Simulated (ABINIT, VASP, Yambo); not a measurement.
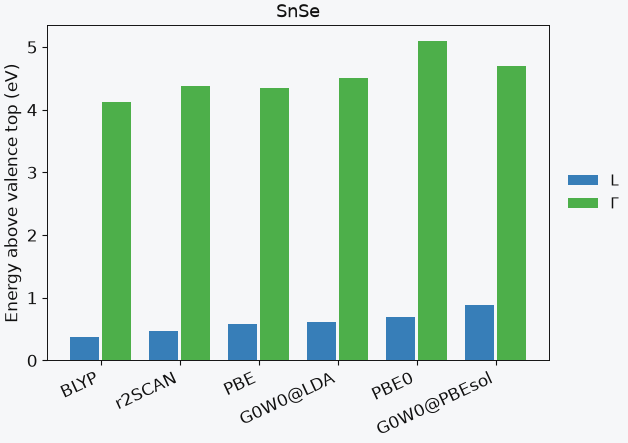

Lowest conduction level at each named k point, counted from the valence-band top at L, by several methods on one cell of rocksalt SnSe, space group Fm-3m, 2 atoms in the primitive cell; cubic a = 6.020 Å. All runs are without spin-orbit coupling and carry no moments. In some of the methods the smallest gap lies off these points.

How do the methods rank at L?

Answer. From low to high: BLYP 0.38, r2SCAN 0.47, PBE 0.58, G0W0@LDA 0.62, PBE0 0.70, G0W0@PBEsol 0.88 eV. Too close to rank are PBE against G0W0@LDA (different programs, potentials, meshes and cutoffs) and G0W0@LDA against PBE0 (different programs, potentials, meshes and cutoffs).

Do the methods agree on which of these conduction levels is lowest?

Answer. Yes: all put it at L.

| method | program | L (eV) | Γ (eV) |
| --- | --- | --- | --- |
| BLYP | ABINIT | 0.38 | 4.13 |
| r2SCAN | ABINIT | 0.47 | 4.38 |
| PBE | ABINIT | 0.58 | 4.34 |
| G0W0@LDA | VASP | 0.62 | 4.51 |
| PBE0 | ABINIT | 0.70 | 5.09 |
| G0W0@PBEsol | Yambo | 0.88 | 4.70 |

Settings. BLYP: JTH PAW PBE v2.0, 8×8×8 k mesh, 408 eV cutoff, Fermi-Dirac smearing of 0.05 eV (ABINIT). r2SCAN: JTH PAW PBE v2.0, 10×10×10 k mesh, 490 eV cutoff, Fermi-Dirac smearing of 0.05 eV (ABINIT 10.8.3 (patched build)). PBE: JTH PAW PBE v2.0, 10×10×10 k mesh, 408 eV cutoff, Fermi-Dirac smearing of 0.05 eV (ABINIT 10.8.3 (patched build)). G0W0@LDA: LDA, VASP PAW LDA potentials, release 64 (Sn_d_GW, Se_GW), 4×4×4 k mesh, 500 eV cutoff, Gaussian smearing of 0.01 eV (VASP 6.6.1), G0W0 with GW iterations 1, cutoff of the response function 150 eV, frequency points 50 and empty bands 227. PBE0: SG15 NC PBE v1.2, 6×6×6 k mesh, 490 eV cutoff, fixed occupations (ABINIT). G0W0@PBEsol: PBEsol, PseudoDojo 0.4 SR PBEsol stringent, 4×4×4 k mesh, 1415 eV cutoff, fixed occupations (Yambo 5.3.0), G0W0 with frequency dependence of W plasmon pole, bands in the response 143, bands in the self-energy 143, cutoff of the response matrix 18 Ry and cutoff of exchange and Vxc 104 Ry.

These are six of the 24 methods that were run on this cell. Runs that lie over 0.07 eV from the median of the programs for their method weren't drawn. The runs come from different programs and meshes, which adds differences of its own. Spin-orbit coupling is left out, which matters for Sn and Se. The usual form of SnSe is layered orthorhombic. LDA, GGA and most meta-GGA functionals understate gaps. BLYP and r2SCAN: the PAW data sets were made with another functional. G0W0@LDA and G0W0@PBEsol: the k mesh is coarse, so the values aren't converged. G0W0@LDA: bands, screening cutoff and mesh are small and nothing is extrapolated, so the quasiparticle values aren't converged. PBE0: the potentials were made for another functional. PBE0: the k mesh is thin for exact exchange. Over all k points computed the smallest gap is 0.15 eV in BLYP and 0.50 eV in PBE (mesh alone). The GW runs differ in bands or cutoffs. The GW values are at finite bands, cutoffs and mesh, short of the basis limit.

Wall times with 2 atoms in the input: PBE single point in ABINIT, 19 s on one thread; BLYP band structure in ABINIT, 56 s on one thread; r2SCAN single point in ABINIT, 94 s on one thread; PBE0 single point in ABINIT, 17 min on 8 MPI ranks. They ran on various AMD EPYC, Arm Neoverse and Intel Xeon processors. The times give a sense of scale, and aren't a controlled comparison. The hosts were shared with other jobs, which can slow a run.
